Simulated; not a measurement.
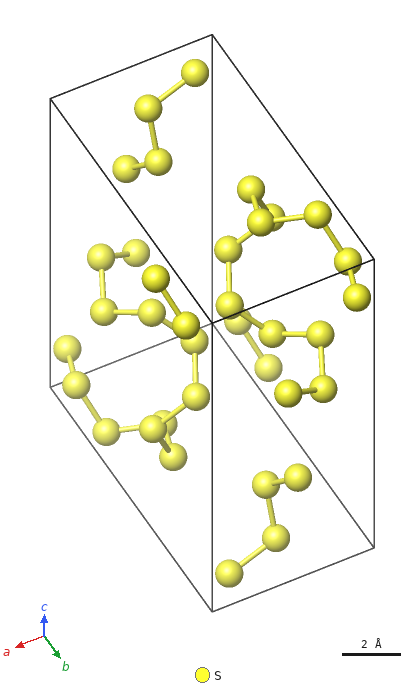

View along [111], drawn as a ball-and-stick model. The edges of the conventional unit cell are marked.

Edges and angles: a = 6.11 Å, b = 10.88 Å, c = 16.18 Å, α = 95.22°, β = 99.02°, γ = 100.09°.

The composition is S.

> What does the coordination shell of S look like?

Each S has two S in a bent arrangement at about 2.1 Å.

> What is the topology of the bonding, in broad terms?

The bonds build separate S14 groups.

Its origin is a structure listed in the Materials Project. This is the structure after a relaxation with DFT PBE, scalar-relativistic, plane waves, PAW.

The PBE cell relaxation behind this (28 atoms in its input) took 73 s of wall time on 4 threads (processor not recorded). The program was a development build.
